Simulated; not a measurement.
# TaN: a failed or faulty run and its cure

System: TaN (Cm, 2 atoms in the cell, total charge +6).
Method of run A: DFT, LDA, plane waves, PAW, PAW set soft_1, no spin polarisation.

The structure derives from an entry of the Crystallography Open Database. Some settings of this run were made unusual or wrong on purpose. Text and figures count atoms from 1; the logs count them from 0 in places.

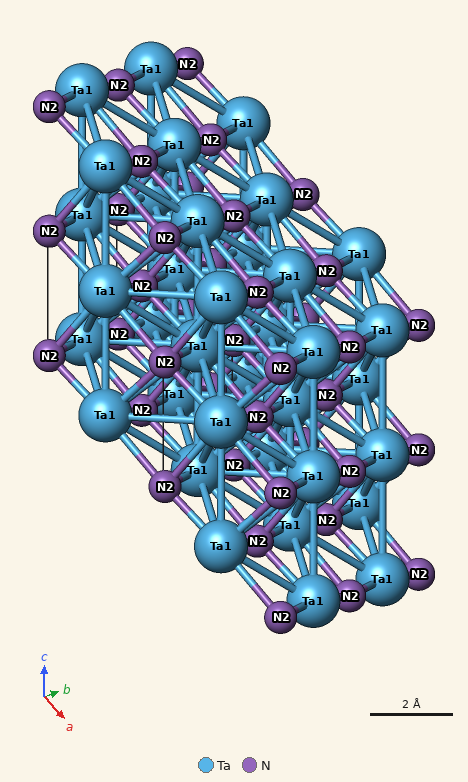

Figure 1. The input geometry (ball-and-stick view of the cell 2 times as large as that of the calculation, set on its symmetry axes, repeated 2 × 2 × 2, seen slightly off an axis; atoms are numbered from 1 in the order of the input).

### Input file, run A
```yaml
crystal:
  lattice:
    - [0.0, 2.1738356505, 2.1738356505]
    - [2.1738356505, 0.0, 2.1738356505]
    - [2.1738356505, 2.1738356505, 0.0]
  atoms:
    - { symbol: Ta, position: [0.4989139126, 0.5032582621, 0.5010860874] }
    - { symbol: "N", position: [0.0140304995, -0.0420914985, -0.0140304995] }
basis:
  ecutwfc: 520.0
kpoints:
  mp_grid: { grid: [18, 18, 18] }
hamiltonian:
  xc: lda
  pseudopotentials: { kind: paw, paw: { folder: soft_1 } }
scf:
  occupations: { method: gaussian, width: 0.15 }
  max_iter: 60
output:
  forces: true
  eigenvalues: true
  stress: true
total_charge: 6
```

Command:
```bash
dft run input.yaml --threads 1 --pin off --max-ram 2048MiB --backend cpu --events-out ev --progress --plain --runs-dir out
```

Hardware: 1 thread of AMD EPYC (Zen 3), 32 GiB of memory available, shared host.

### Output, shortened to warnings, some set-up lines, iterations and results (run A)
```
Warning: [file] the record states the generating functional pbe (its physics header spells it `PBE`), which answers neither for hamiltonian.xc's functional nor for the lda family's — results may be inconsistent (PPs are generated against a specific XC)
Warning: [file] the record states the generating functional pbe (its physics header spells it `PBE`), which answers neither for hamiltonian.xc's functional nor for the lda family's — results may be inconsistent (PPs are generated against a specific XC)
Basis set: ecut = 520 eV, 537 PW (Γ)
Symmetry: 2 space group operations
k-points: 1550 of 5832 (time reversal used)
Initial density: superposition of atomic densities (chi_scale 0.1, normalization cell, long waves kept (reshape's long-wave potential 0.00 eV rms))
[...]
SCF iter   1: F=—  HF=-10181.405891 eV  |F-HF|=—  |Δ(HF+E_count)|=         —  Δρ=4.25e-1  dr2=3.66e1  ethr=3.10e-3  ⟨swp⟩=5.0  Hψ=89617  notcnv=0
SCF iter   2: F=—  HF=-10162.854933 eV  |F-HF|=—  |Δ(HF+E_count)|=    1.86e1  Δρ=1.37e-1  dr2=3.06e0  ethr=3.10e-3  ⟨swp⟩=4.0  Hψ=55461  notcnv=0  defer=135
SCF iter   3: F=—  HF=-10161.436375 eV  |F-HF|=—  |Δ(HF+E_count)|=    1.42e0  Δρ=2.51e-2  dr2=1.07e-1  ethr=3.10e-3  ⟨swp⟩=3.1  Hψ=36616  notcnv=0  defer=131
SCF iter   4: F=—  HF=-10161.423734 eV  |F-HF|=—  |Δ(HF+E_count)|=   1.26e-2  Δρ=9.20e-3  dr2=5.95e-3  ethr=8.92e-4  ⟨swp⟩=2.1  Hψ=31164  notcnv=0  defer=128
SCF iter   5: F=—  HF=-10161.427692 eV  |F-HF|=—  |Δ(HF+E_count)|=   3.96e-3  Δρ=1.62e-3  dr2=4.05e-4  ethr=4.96e-5  ⟨swp⟩=2.4  Hψ=22767  notcnv=0  defer=124
SCF iter   6: F=—  HF=-10161.427544 eV  |F-HF|=—  |Δ(HF+E_count)|=   1.48e-4  Δρ=4.05e-4  dr2=3.10e-5  ethr=3.38e-6  ⟨swp⟩=2.0  Hψ=19177  notcnv=0  defer=124
SCF iter   7: F=—  HF=-10161.427528 eV  |F-HF|=—  |Δ(HF+E_count)|=   1.59e-5  Δρ=7.83e-5  dr2=9.67e-7  ethr=2.59e-7  ⟨swp⟩=2.0  Hψ=19583  notcnv=0  defer=123
SCF iter   8: F=-10161.427528 eV  HF=-10161.427528 eV  |F-HF|=1.18e-8  |Δ(HF+E_count)|=   4.07e-7  Δρ=1.12e-5  dr2=1.62e-8  ethr=8.33e-10  ⟨swp⟩=9.5  Hψ=105221  notcnv=0
SCF 1 converged in 8 iterations: F = -10161.427528 eV  dr2 = 1.62e-8
SCF converged after 8 iterations
Free energy (F): -10161.427528 eV
Harris-Foulkes:  -10161.427528 eV  (|F-HF|=1.18e-8)
Internal energy: -10161.394758 eV  (E = F + TS)
E sigma→0 (E₀):  -10161.411143 eV
Entropy (-TS):   -0.032769 eV (-16.385 meV/atom)
Fermi energy:    12.825154 eV
--- Per-component energies (eV) ---
  E_band       = -142.084642
  E_kinetic    = 368.901547
  E_local      = -559.220326  (includes V_loc(G=0)·N_el)
  E_nonlocal   = 21.442991
  E_hartree    = 177.021960
  E_xc         = -304.203554
  E_vxc        = -215.690060  (∫ρ·V_xc dr)
  E_paw        = -8160.175504  (= ΣΔE_a)
  E_vpaw       = -111.561868  (= ΣTr[D̂ρ^β])
  E_aug_tail   = 0.000020  (compensation charges beyond the density's cutoff)
  E_ewald      = -1705.500933
  E_core_change = 0.339041  (= ΣΔE_core)
  E_smearing   = -0.032769  (= −TS)
  E_closure    = -0.000000  (closes the sum)
  E_deformation_potential = 174.989892  (in the stress; not in F)
  Σ components = -10161.427528   (vs F -10161.427528, Δ=0.00e0)
--- Forces (eV/Å), atoms counted from 1 ---
  atom   1  Ta    -3.79861654     0.00000000    -1.74671090
  atom   2  N      3.79857884     0.00000000     1.74676191
  max |Σ_I F_I| component: 5.10e-5 eV/Å
--- Stress (GPa, compression-positive) ---
      432.505554       0.000000      -6.102394
        0.000000     417.394265       0.000000
       -6.102393       0.000000     421.015420
  P = ⅓ Tr σ = 423.6384 GPa (4236.384 kbar)
```

**What should be changed in this input?**

The input was spoiled on purpose: a charge that the system can't hold (`total_charge`). So large a charge makes the cell unphysical, and its energy depends on the uniform background. The run converged all the same; its numbers are those of the faulty input and shouldn't be used. Warnings of the run: the PAW datasets were made with another functional.

A run of the same system that converges differs from this input as follows (lines with − go, lines with + come):
```diff
-  max_iter: 60
-total_charge: 6
```

### Output, shortened to warnings, some set-up lines, iterations and results (run B)
```
Warning: [file] the record states the generating functional pbe (its physics header spells it `PBE`), which answers neither for hamiltonian.xc's functional nor for the lda family's — results may be inconsistent (PPs are generated against a specific XC)
Warning: [file] the record states the generating functional pbe (its physics header spells it `PBE`), which answers neither for hamiltonian.xc's functional nor for the lda family's — results may be inconsistent (PPs are generated against a specific XC)
Basis set: ecut = 520 eV, 537 PW (Γ)
Symmetry: 2 space group operations
k-points: 1550 of 5832 (time reversal used)
Initial density: superposition of atomic densities (chi_scale 0.1, normalization cell, long waves kept (reshape's long-wave potential 0.00 eV rms))
[...]
SCF iter   1: F=—  HF=-10059.522783 eV  |F-HF|=—  |Δ(HF+E_count)|=         —  Δρ=5.37e-2  dr2=6.04e-1  ethr=3.10e-3  ⟨swp⟩=5.0  Hψ=96071  notcnv=0
SCF iter   2: F=—  HF=-10059.446451 eV  |F-HF|=—  |Δ(HF+E_count)|=   7.63e-2  Δρ=3.42e-2  dr2=2.65e-1  ethr=3.10e-3  ⟨swp⟩=1.0  Hψ=32550  notcnv=0
SCF iter   3: F=—  HF=-10059.380088 eV  |F-HF|=—  |Δ(HF+E_count)|=   6.64e-2  Δρ=2.50e-3  dr2=5.05e-4  ethr=1.47e-3  ⟨swp⟩=2.0  Hψ=32462  notcnv=0  defer=29
SCF iter   4: F=—  HF=-10059.380012 eV  |F-HF|=—  |Δ(HF+E_count)|=   7.57e-5  Δρ=4.79e-4  dr2=5.51e-5  ethr=2.80e-6  ⟨swp⟩=2.4  Hψ=43805  notcnv=0  defer=29
SCF iter   5: F=—  HF=-10059.379998 eV  |F-HF|=—  |Δ(HF+E_count)|=   1.42e-5  Δρ=4.48e-5  dr2=1.54e-7  ethr=3.06e-7  ⟨swp⟩=2.9  Hψ=33513  notcnv=0  defer=35
SCF iter   6: F=-10059.379998 eV  HF=-10059.379998 eV  |F-HF|=7.31e-9  |Δ(HF+E_count)|=   8.44e-8  Δρ=7.41e-6  dr2=9.03e-9  ethr=5.56e-10  ⟨swp⟩=5.7  Hψ=92615  notcnv=0
SCF 1 converged in 6 iterations: F = -10059.379998 eV  dr2 = 9.03e-9
SCF converged after 6 iterations
Free energy (F): -10059.379998 eV
Harris-Foulkes:  -10059.379998 eV  (|F-HF|=7.31e-9)
Internal energy: -10059.371218 eV  (E = F + TS)
E sigma→0 (E₀):  -10059.375608 eV
Entropy (-TS):   -0.008780 eV (-4.390 meV/atom)
Fermi energy:    21.955635 eV
--- Per-component energies (eV) ---
  E_band       = -38.643529
  E_kinetic    = 528.195641
  E_local      = -556.416247  (includes V_loc(G=0)·N_el)
  E_nonlocal   = 30.671723
  E_hartree    = 199.985919
  E_xc         = -379.661064
  E_vxc        = -312.000416  (∫ρ·V_xc dr)
  E_paw        = -8176.985305  (= ΣΔE_a)
  E_vpaw       = -129.066187  (= ΣTr[D̂ρ^β])
  E_aug_tail   = 0.000006  (compensation charges beyond the density's cutoff)
  E_ewald      = -1705.500933
  E_core_change = 0.339041  (= ΣΔE_core)
  E_smearing   = -0.008780  (= −TS)
  E_closure    = -0.000000  (closes the sum)
  Σ components = -10059.379998   (vs F -10059.379998, Δ=0.00e0)
--- Forces (eV/Å), atoms counted from 1 ---
  atom   1  Ta    -1.32378777     0.00000000    -0.62663794
  atom   2  N      1.32379112     0.00000000     0.62664704
  max |Σ_I F_I| component: 9.10e-6 eV/Å
--- Stress (GPa, compression-positive) ---
        9.518305       0.000000      -1.191593
        0.000000      -0.041419       0.000000
       -1.191593       0.000000       2.445059
  P = ⅓ Tr σ = 3.9740 GPa (39.740 kbar)
```

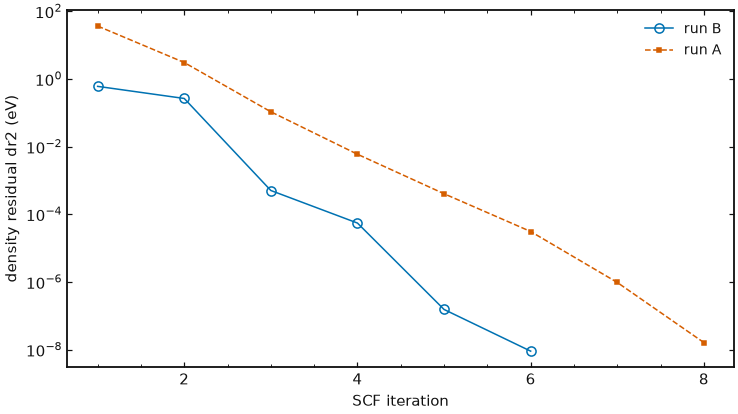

Figure 2. Convergence of the two runs: density residual dr2 against the SCF iteration. Run B takes 6 iterations in all, and run A takes 8.

### The two runs side by side

| quantity | run A | run B |
| --- | --- | --- |
| outcome | converged | converged |
| free energy per atom (eV) | −5080.7138 | −5029.6900 |
| energy per atom, smearing taken to zero (eV) | −5080.7056 | −5029.6878 |
| gap on the mesh (eV) | 0.00 | 0.00 |
| pressure (GPa) | 423.64 | 3.97 |
| largest force (eV/Å) | 4.181 | 1.465 |
| SCF iterations | 8 | 6 |
| irreducible k-points | 1550 | 1550 |
| plane waves at Γ | 537 | 537 |
| wall time (shared host) | 50 s | 34 s |

The total energies belong to different systems, so their difference says nothing on which is more stable or more accurate. The pressure goes from 423.64 to 3.97 GPa. The largest force goes from 4.181 to 1.465 eV/Å. A charged cell is computed with a uniform neutralising background, so its energy and pressure depend on the cell and aren't those of a real crystal. The SCF takes 6 iterations against 8. On the same kind of shared host run B took about 0.67 times as long.

Notes on run B: The program warns: the PAW datasets were made with another functional. Spin–orbit coupling is left out, which matters for Ta.
